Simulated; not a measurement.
**Single-point calculation of Ge**

Ge (P6₃/mmc, 4 atoms in the cell), computed with DFT r2SCAN, scalar-relativistic, plane waves, PAW, no spin polarisation.

The structure was made by swapping elements on the sites of another compound; it need not be a known phase. It belongs to a series of runs on one base structure; here: C -> Ge on all its sites. Figures and captions count atoms from 1; the log counts them from 0 in places.

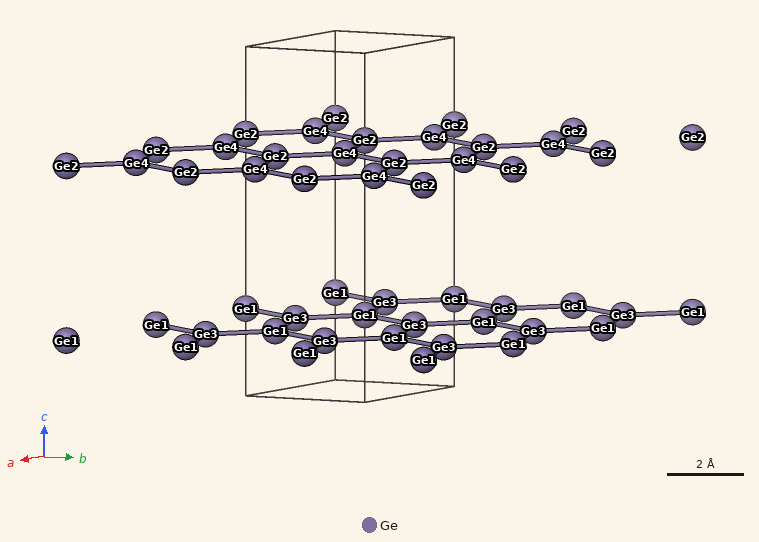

Figure 1. The structure (ball-and-stick view of the cell of the calculation, repeated 3 × 3 × 1, seen at an oblique angle; atoms are numbered from 1 in the order of the input). An atom can appear more than once, as a periodic image. Near neighbours in the periodic cell (some may lie outside the picture): Ge has 3 Ge at 1.89 Å.

## Results in brief

```csv
quantity,value
outcome,converged
space group (tolerance 0.01 Å),P6₃/mmc (194)
electrons treated,56
free energy,−17196.5895 eV
Fermi energy,8.436 eV
gap on the k-point mesh,none (metallic)
pressure,90.66 GPa
largest force (length of the vector),under 0.001 eV/Å
hardware,"1 thread of Arm Neoverse N1, 24 GiB of memory available, shared host"
wall time,11 s
peak memory,0.51 GiB
```

## Input
```yaml
crystal:
  lattice:
    - [3.2796820825, 0.0, 0.0]
    - [-1.6398410412, 2.8402879998, 0.0]
    - [0.0, 0.0, 9.3970006597]
  atoms:
    - { symbol: Ge, position: [0.0, 0.0, 0.25] }
    - { symbol: Ge, position: [0.0, 0.0, 0.75] }
    - { symbol: Ge, position: [0.3333333333, 0.6666666667, 0.25] }
    - { symbol: Ge, position: [0.6666666667, 0.3333333333, 0.75] }
basis:
  ecutwfc: 500
kpoints:
  mp_grid: { grid: [6, 6, 2] }
hamiltonian:
  xc: r2scan
scf:
  occupations: { method: gaussian, width: 0.1 }
output:
  forces: true
  stress: true
  eigenvalues: true
```

Command:
```bash
dft run input.yaml --threads 1 --pin off --max-ram 2560MiB --backend cpu --events-out ev --progress --plain --runs-dir out
```

## The program's output
```
Engine: dft, aarch64-unknown-linux-gnu
Pseudopotentials: kind: paw
Pseudopotential: Ge, paw, valence charge 14, recommended cutoff 500 eV (meta_gga), Ge.paw
Functional definition: r2SCAN
  parameter k0 = 0.174
  parameter k1 = 0.065
  parameter a1 = 4.9479
  exchange = r2scan_x(k0 = k0, k1 = k1, a1 = a1)
  correlation = r2scan_c
Crystal: 4 atoms, lattice volume = 87.535 Å³
Basis set: ecut = 500 eV, 2165 PW (Γ), exchange–correlation on 96×96×288 points (64 copies of the dense FFT grid, shifted against one another)
Bands: 34, of which v1, the nominal top of the filled ones, is band 28 counted from 1 (27 counted from 0)
Symmetry: 24 space group operations
Space group: P63/mmc (ITA 194), of the structure as read, at distance tolerance 4.4e-5 Å
k-points: 14 of 72
Non-local potential: Ge, projectors of the file, l = 0: 2, l = 1: 2, l = 2: 3, l = 3: 1
PAW form: soft (Blöchl's): semilocal exchange-correlation on the pseudo side does not see the compensation charge
PAW frozen core: Ge, regenerated for the run's functional (the file was generated under x = pbe(κ = 0.804, μ = 0.2195149727645171), c = pbe(β = 0.06672455060314922))
PAW one-centre angular grid: Ge, 590 points (default); XC on 160 Gauss nodes
Initial density: superposition of atomic densities (neutral atoms: chi_scale 0, normalization atom), corrected by the library's trained network
Initial wavefunctions: pseudopotential atomic-orbital guess
Functional: x = r2scan, c = r2scan; τ floored in thin density (d = 2e-4 eV/Å³)
SCF iter   1: F=—  HF=-17196.511728 eV  |F-HF|=—  |Δ(HF+E_count)|=         —  Δρ=7.03e-3  dr2=4.54e-2  dr2_τ=1.01e-1  ethr=1.77e-3  ⟨swp⟩=6.1  Hψ=1859  notcnv=0
preconditioner: auto → LDOS  [metal: Δε(μ)=0.017 eV  Ē_g=25.681 eV  σ=0.100 eV  W_gap=0.10  n_scr=24 (ndim 8)  ℏωp=29.7 eV  f_vac=0.287  D(μ)=1.99/eV (n_scr^D=6)  β→1.0]
SCF iter   2: F=—  HF=-17196.617917 eV  |F-HF|=—  |Δ(HF+E_count)|=   1.06e-1  Δρ=6.63e-3  dr2=2.90e-2  dr2_τ=2.00e-4  ethr=8.10e-5  ⟨swp⟩=2.2  Hψ=1054  notcnv=0  defer=19
SCF iter   3: F=—  HF=-17196.589593 eV  |F-HF|=—  |Δ(HF+E_count)|=   2.83e-2  Δρ=1.41e-3  dr2=9.89e-4  dr2_τ=1.11e-5  ethr=5.18e-5  ⟨swp⟩=2.0  Hψ=914  notcnv=0  defer=19
SCF iter   4: F=—  HF=-17196.589460 eV  |F-HF|=—  |Δ(HF+E_count)|=   1.33e-4  Δρ=1.77e-4  dr2=2.71e-5  dr2_τ=3.26e-7  ethr=1.77e-6  ⟨swp⟩=2.0  Hψ=852  notcnv=0  defer=19
SCF iter   5: F=—  HF=-17196.589468 eV  |F-HF|=—  |Δ(HF+E_count)|=   7.98e-6  Δρ=8.41e-5  dr2=4.31e-6  dr2_τ=4.59e-8  ethr=4.84e-8  ⟨swp⟩=2.0  Hψ=856  notcnv=0  defer=19
SCF iter   6: F=—  HF=-17196.589464 eV  |F-HF|=—  |Δ(HF+E_count)|=   4.07e-6  Δρ=2.47e-5  dr2=4.19e-7  dr2_τ=7.60e-9  ethr=7.70e-9  ⟨swp⟩=2.0  Hψ=852  notcnv=0  defer=19
SCF iter   7: F=-17196.589464 eV  HF=-17196.589464 eV  |F-HF|=4.22e-9  |Δ(HF+E_count)|=   3.56e-7  Δρ=5.47e-6  dr2=4.31e-8  dr2_τ=7.89e-10  ethr=1.79e-10  ⟨swp⟩=9.6  Hψ=2210  notcnv=0
SCF 1 converged in 7 iterations: F = -17196.589464 eV  dr2 = 4.31e-8
  greatest PAW one-centre occupation: 0.999 electrons in one spin orbital (limit 2), on the Ge atom at site 3 (counted from 0), in its partial waves of l = 2
```

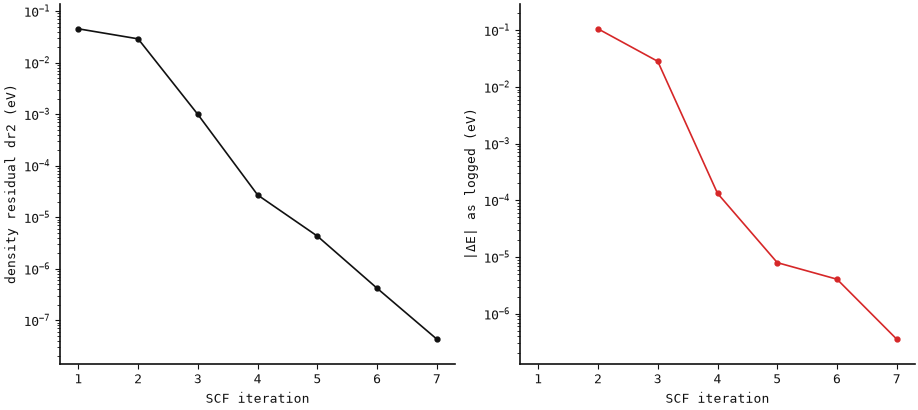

Figure 2. Convergence of the self-consistent field: density residual dr2 and size of the energy change against the SCF iteration. The residual falls at every step.

```
SCF converged after 7 iterations
Free energy (F): -17196.589464 eV
Harris-Foulkes:  -17196.589464 eV  (|F-HF|=4.22e-9)
Internal energy: -17196.576835 eV  (E = F + TS)
E sigma→0 (E₀):  -17196.583150 eV
Entropy (-TS):   -0.012629 eV (-3.157 meV/atom)
Fermi energy:    8.435841 eV
--- Per-component energies (eV) ---
  E_band       = -682.510226
  E_kinetic    = 485.577705
  E_local      = -12716.731038  (includes V_loc(G=0)·N_el)
  E_nonlocal   = 1695.390158
  E_hartree    = 5716.452576
  E_xc         = -296.597198
  E_vxc        = -300.244471  (∫ρ·V_xc dr)
  E_paw        = -8133.088037  (= ΣΔE_a)
  E_vpaw       = -1296.530694  (= ΣTr[D̂ρ^β])
  E_aug_tail   = 0.000043  (compensation charges beyond the density's cutoff)
  E_vtau       = 17.140646  (kinetic-family band-sum trace: ∫τ·v_τ [+ j·A + Jᵃ·Aᵃ] dr)
  E_ewald      = -3943.237981
  E_core_change = -4.343063  (= ΣΔE_core)
  E_smearing   = -0.012629  (= −TS)
  E_closure    = -0.000000  (closes the sum)
  Σ components = -17196.589464   (vs F -17196.589464, Δ=0.00e0)
--- Forces (eV/Å), atoms counted from 1 ---
  atom   1  Ge    -0.00000000    -0.00000000    -0.00000000
  atom   2  Ge     0.00000000     0.00000000     0.00000000
  atom   3  Ge     0.00000000     0.00000000     0.00000000
  atom   4  Ge    -0.00000000    -0.00000000    -0.00000000
  max |Σ_I F_I| component: 3.70e-17 eV/Å
--- Stress (GPa, compression-positive) ---
      136.510622      -0.000000       0.000000
        0.000000     136.510622       0.000000
       -0.000000       0.000000      -1.026267
  P = ⅓ Tr σ = 90.6650 GPa (906.650 kbar)
--- Band table (eV; the first three rows and the last of 14) ---
  k-point 0: bands = ["-18.3160", "-18.3158", "-18.1304", "-18.1304", "-18.1304", "-18.1304", "-17.9091", "-17.9091", "-17.9090", "-17.9090", "-17.5505", "-17.5505", "-17.5505", "-17.5505", "-17.0851", "-17.0851", "-17.0851", "-17.0851", "-16.9429", "-16.9427", "-7.7447", "-7.6744", "2.3206", "3.2460", "8.3535", "8.3535", "8.3693", "8.3693", "10.3072", "14.0198", "14.0198", "14.0559", "14.0559", "15.2482"]
  k-point 1: bands = ["-18.3159", "-18.3159", "-18.1304", "-18.1304", "-18.1304", "-18.1304", "-17.9090", "-17.9090", "-17.9090", "-17.9090", "-17.5505", "-17.5505", "-17.5505", "-17.5505", "-17.0851", "-17.0851", "-17.0851", "-17.0851", "-16.9428", "-16.9428", "-7.7099", "-7.7099", "2.7392", "2.7392", "8.3614", "8.3614", "8.3614", "8.3614", "11.9699", "11.9699", "14.0374", "14.0374", "14.0374", "14.0374"]
  k-point 2: bands = ["-18.3980", "-18.3980", "-18.3357", "-18.3357", "-18.2255", "-18.2254", "-17.9362", "-17.9361", "-17.8808", "-17.8807", "-17.3416", "-17.3416", "-17.2926", "-17.2926", "-17.1326", "-17.1325", "-17.0596", "-17.0596", "-16.9374", "-16.9372", "-7.2439", "-7.1750", "2.8890", "3.8143", "5.2668", "5.3106", "7.0474", "7.0802", "10.8142", "13.0595", "13.1754", "15.6423", "16.0485", "16.2679"]
  k-point 13: bands = ["-18.9777", "-18.9777", "-18.3064", "-18.3064", "-18.3052", "-18.3052", "-18.0702", "-18.0702", "-17.5392", "-17.5392", "-17.5214", "-17.5214", "-17.0754", "-17.0754", "-17.0685", "-17.0685", "-16.9481", "-16.9481", "-16.4744", "-16.4744", "-2.2140", "-2.2140", "-2.2100", "-2.2100", "0.9744", "0.9744", "8.4209", "8.4209", "8.4290", "8.4290", "13.2855", "13.2855", "17.4795", "17.4795"]
```

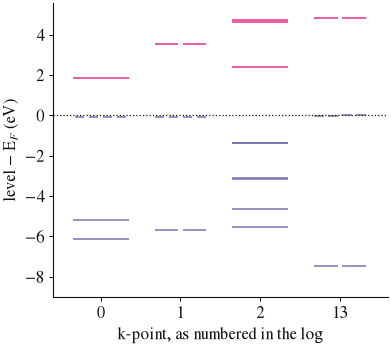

Figure 3. Kohn–Sham levels near the Fermi level (dotted) at the few k-points that the log prints; levels within 0.02 eV of each other stand side by side. The system is metallic on the full mesh.
